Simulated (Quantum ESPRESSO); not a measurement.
**SnO2: relaxation of cell and atoms**

SnO2 (P4₂/mnm, 6 atoms in the cell), computed with Kohn-Sham DFT of a periodic cell, AM05 with D4, PseudoDojo 0.4.1 SR PBE standard, no spin polarisation (Quantum ESPRESSO 7.5).

The structure derives from an entry of the Crystallography Open Database.

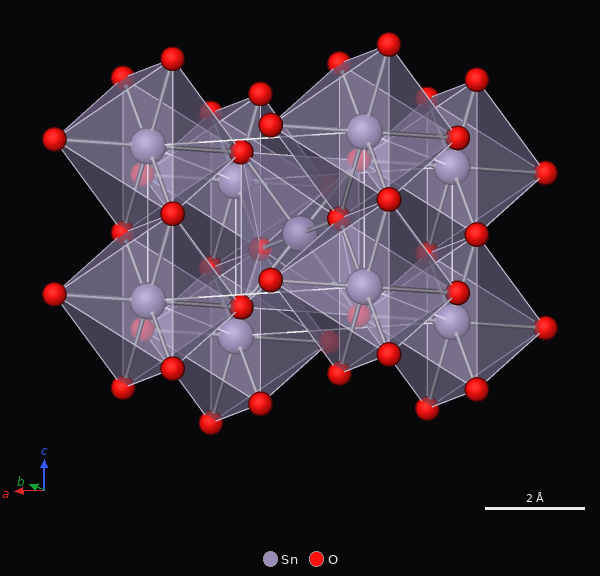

**Figure 1.** The structure (polyhedral view of the cell of the calculation, seen at an oblique angle; polyhedra are completed across the faces of the cell). An atom can appear more than once, as a periodic image.

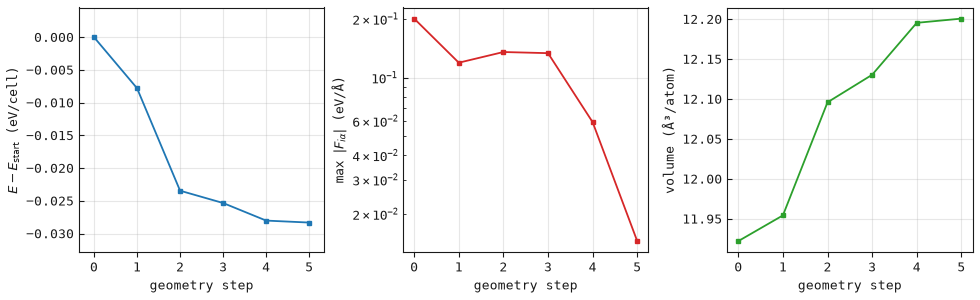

**Figure 2.** Progress of the relaxation, step by step (steps are counted from 0).

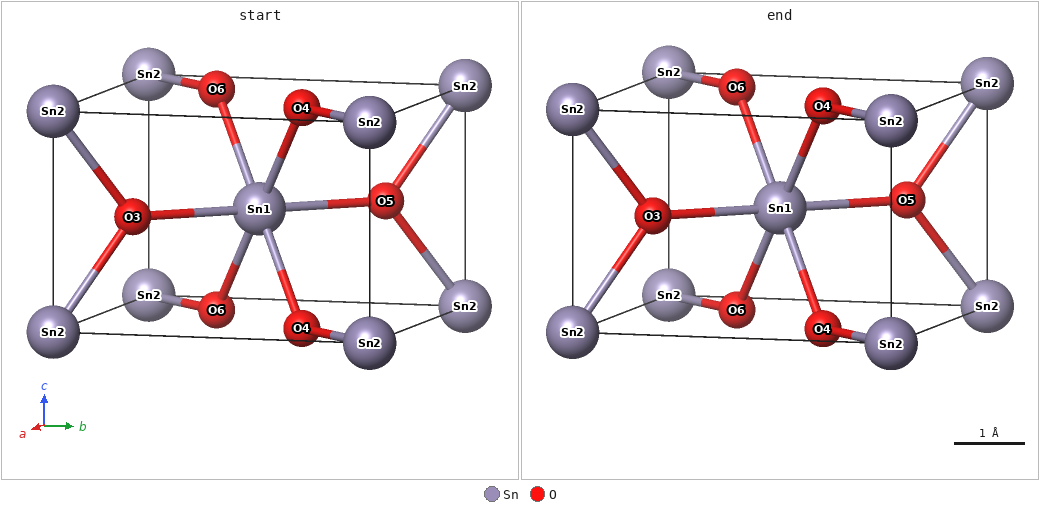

**Figure 3.** Before (left) and after (right) the relaxation, at one scale (ball-and-stick view of the cell of the calculation, seen slightly off an axis). The largest moves relative to the cell, 0.005 Å, are those of O3, O4, O5 and O6. Sn stays in place. The volume changes by +2.3 %, with a = b 4.738 → 4.770 Å (+0.7 %), c 3.187 → 3.217 Å (+1.0 %). Among the contacts that change: Sn1–O4 2.052 → 2.072 Å, Sn1–O3 2.058 → 2.067 Å. The space group stays P4_2/mnm (No. 136). After 5 geometry steps the energy has fallen by 28.3 meV per cell of the calculation. Largest force component: 0.2 eV/Å at the start, 0.015 eV/Å at the end. (Atoms are counted from 1 in the order of the input.)

These pictures come from the run below.

## The input
```python
import numpy as np
from ase.calculators.espresso import Espresso, EspressoProfile
from ase.io import read

atoms = read('POSCAR')

input_data = {
    'control': {'calculation': 'scf', 'prefix': 'pwscf', 'outdir': './tmp', 'tprnfor': True, 'tstress': True, 'disk_io': 'low'},
    'system': {'ecutwfc': 84.0, 'nbnd': 36, 'input_dft': 'XC-000I-000I-120L-135L-000I-000I', 'occupations': 'smearing', 'smearing': 'fd', 'degauss': 0.00367493},
    'electrons': {'conv_thr': 1.2e-09, 'electron_maxstep': 120, 'mixing_beta': 0.5},
}
pseudopotentials = {'Sn': 'Sn.upf', 'O': 'O.upf'}
profile = EspressoProfile(command='pw.x', pseudo_dir='pseudo')
dft = Espresso(profile=profile, input_data=input_data, pseudopotentials=pseudopotentials, kpts=(5, 5, 7), koffset=(0, 0, 0))
from ase.calculators.mixing import SumCalculator
from dftd4.ase import DFTD4
d4 = DFTD4(method='am05')
atoms.calc = SumCalculator([dft, d4])

from ase.optimize import LBFGS
from ase.filters import FrechetCellFilter
done = LBFGS(FrechetCellFilter(atoms), trajectory='opt.traj').run(fmax=0.02, steps=30)
print('converged', done)
print('cell (A)', np.round(atoms.cell.cellpar(), 5))
print(f'energy {atoms.get_potential_energy():.8f} eV')
print('forces (eV/A)')
print(np.round(atoms.get_forces(), 6))
print('stress (eV/A^3, Voigt)')
print(np.round(atoms.get_stress(), 8))
print(f'Fermi level {dft.get_fermi_level():.4f} eV')
print(f'D4 part {d4.get_potential_energy(atoms):.8f} eV')
atoms.write('final.traj')
```

## File POSCAR
```
SnO2
1.0
    4.7380000000      0.0000000000      0.0000000000
    0.0000000000      4.7380000000      0.0000000000
    0.0000000000      0.0000000000      3.1865000000
Sn O
2 4
Direct
    0.5000000000      0.5000000000      0.5000000000
    0.0000000000      0.0000000000      0.0000000000
    0.8071000000      0.1929000000      0.5000000000
    0.6929000000      0.6929000000      0.0000000000
    0.1929000000      0.8071000000      0.5000000000
    0.3071000000      0.3071000000      0.0000000000
```

Run as:
```bash
OMP_NUM_THREADS=1 python run.py
```

## Output
```
Step          Energy          fmax
LBFGS:    0    -6066.242478        0.489201
LBFGS:    1    -6066.250276        0.414182
LBFGS:    2    -6066.265935        0.136119
LBFGS:    3    -6066.267817        0.134414
LBFGS:    4    -6066.270502        0.059631
LBFGS:    5    -6066.270803        0.014635
converged True
cell (A) [ 4.77015  4.77015  3.21713 90.      90.      90.     ]
energy -6066.27080286 eV
forces (eV/A)
[[-0.       -0.        0.      ]
 [ 0.        0.       -0.      ]
 [ 0.010279 -0.010279  0.      ]
 [-0.010279 -0.010279 -0.      ]
 [-0.010279  0.010279  0.      ]
 [ 0.010279  0.010279 -0.      ]]
stress (eV/A^3, Voigt)
[ 0.00021513  0.00021513  0.00116347  0.         -0.          0.        ]
Fermi level 9.8493 eV
D4 part -0.90248910 eV
```

## Summary

- outcome: converged
- space group (tolerance 0.01 Å): P4₂/mnm (136)
- electrons treated: 52
- free energy: −6066.2713 eV
- dispersion energy: −0.9025 eV
- Fermi energy: 9.849 eV
- gap on the k-point mesh: 0.85 eV
- pressure: −0.09 GPa
- final volume: 73.20 Å³
- largest force (length of the vector) at the end: 0.015 eV/Å
- final cell: a = 4.770 Å, b = 4.770 Å, c = 3.217 Å, α = 90.00°, β = 90.00°, γ = 90.00°
- hardware: 1 thread of Arm Neoverse V1, 24 GiB of memory available, shared host
- wall time: 9.1 min
- peak memory: 0.17 GiB

Further notes kept with the run: potentials made for another functional. Points of doubt noted for this run: potentials made for another functional.
